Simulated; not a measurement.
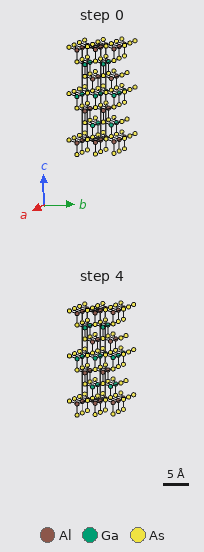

The structure of solid AlGaAs$_{2}$ (set up in R3m) before (top) and after (bottom) a relaxation, at one scale.

The picture is a ball-and-stick view of the conventional cell (3 times the calculation's cell), repeated 2 × 2 × 1 with one cell outlined, seen slightly off an axis. Lengths and directions refer to the drawn axes.

Case: relaxed at 8 GPa.

All numbers below come from DFT LDA, scalar-relativistic, plane waves, PAW.

Input file:
```yaml
crystal:
  lattice:
    - [1.9861570429, 1.1467083034, 6.4853259487]
    - [-1.9861570429, 1.1467083034, 6.4853259487]
    - [0.0, -2.2934166068, 6.4853259487]
  atoms:
    - { symbol: Al, position: [0.9997351931, 0.9997351931, 0.9997351931] }
    - { symbol: Ga, position: [0.5001659133, 0.5001659133, 0.5001659133] }
    - { symbol: As, position: [0.1250866802, 0.1250866802, 0.1250866802] }
    - { symbol: As, position: [0.6250132135, 0.6250132135, 0.6250132135] }
basis:
  ecutwfc: 420
kpoints:
  mp_grid: { grid: [12, 12, 12] }
hamiltonian:
  xc: lda
scf:
  occupations: { method: fixed }
output:
  forces: true
  stress: true
  eigenvalues: true
  write_density: true
  write_potential: true
  elf: true
  volumetric_format: npy
relax:
  adjacent_minimum: "off"
  f_tol: 0.001
  max_steps: 60
  cell: { stress_tol: 0.02, p_target: 8.0 }
```

Run as
```bash
dft run input.yaml --threads 2 --pin off --max-ram 6144MiB --backend cpu --events-out ev --progress --plain --runs-dir out
```

### Describe what moved and what it gained.

No atom moves by more than 0.005 Å relative to the cell. Cell: a = b 3.972 → 3.858 Å (−2.9 %), c 19.456 → 18.894 Å (−2.9 %). Volume −8.4 %. Near-neighbour distances that change, for instance: Al1–As3 2.439 → 2.368 Å, Ga2–As3 2.433 → 2.362 Å, Al1–As4 2.431 → 2.361 Å. The space group stays R3m (No. 160). Over 3 accepted moves (4 points after the start) the energy rises by 0.172 eV per cell of the calculation. With the target pressure of 8 GPa, the enthalpy E + pV changes by −0.201 eV per cell of the calculation. Largest force component: 0.001 eV/Å at the start, 0.00011 eV/Å at the end. The pressure goes from 0.00 to 7.99 GPa. At 1 point the geometry stayed and the basis and grid were re-selected for the new cell (energy shift of 1.3 meV per cell of the calculation at most each time). Cost: 2.4 min on 2 threads of Intel(R) Xeon(R) Platinum 8259CL CPU @ 2.50GHz (Skylake/Cascade Lake) (shared host), peak memory 0.71 GiB.
